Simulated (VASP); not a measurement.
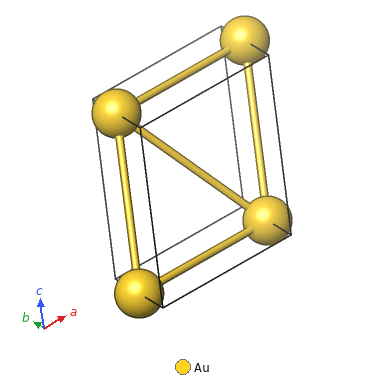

System: Au, space group P-1 (No. 2). The picture shows the conventional cell.

Starting cell:
```xyz
1
Lattice="0.0595 2.0328 2.0239 2.0628 0.0301 2.0533 2.0741 2.0734 0.0189" Properties=species:S:1:pos:R:3 pbc="T T T"
Au    0.0297    0.0344   -0.0121
```

Calculation (VASP 6.6.1): plane-wave DFT, no spin polarisation; energies at scaled volumes of the given cell, shape and fractions fixed, counted from the fit's minimum, third-order Birch-Murnaghan fit. Level: PBE with D4.

- k mesh: 11×11×11
- occupations: Gaussian
- smearing width: 0.1 eV
- potentials: VASP PAW PBE potentials, recommended
- wave cutoff: 520 eV

Describe the result: the energy against volume. The volume takes the values 15.84, 16.18, 16.52, 16.85, 17.19, 17.53, 17.87 Å³/atom.

A third-order Birch–Murnaghan fit gives V0 = 17.32 Å³/atom, B0 = 161 GPa and B′ = 5.9. The energy is 78.02 meV/atom at volume 15.84 Å³/atom and 8.00 meV/atom at 17.87 Å³/atom; the lowest computed point is at volume 17.19 Å³/atom (0.51 meV/atom).

```tsv
volume (Å³/atom)	energy (meV/atom)
15.84	78.02
16.18	44.32
16.52	21.00
16.85	6.77
17.19	0.51
17.53	1.20
17.87	8.00
```

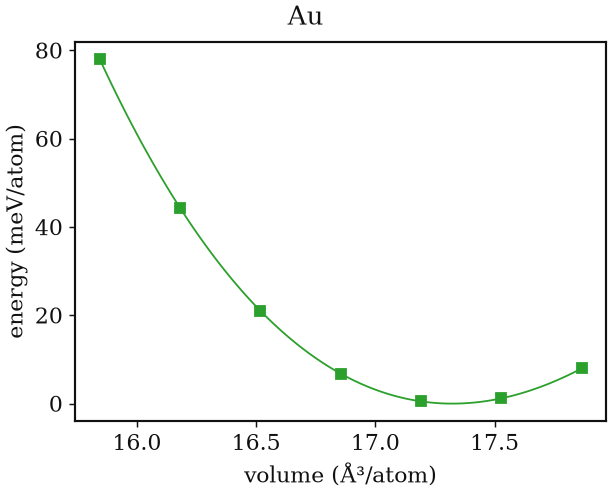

Keep in mind: spin-orbit coupling left out, heavy elements; the atomic fractions, and in a volume scan the shape, are frozen while scaling, which makes layered, chain and framework solids too stiff.

The PBE+D4 equation of state behind this took 5.7 min of wall time on one MPI rank of Intel Xeon Platinum 8488C (Sapphire Rapids). The host was shared, so the time is rough.
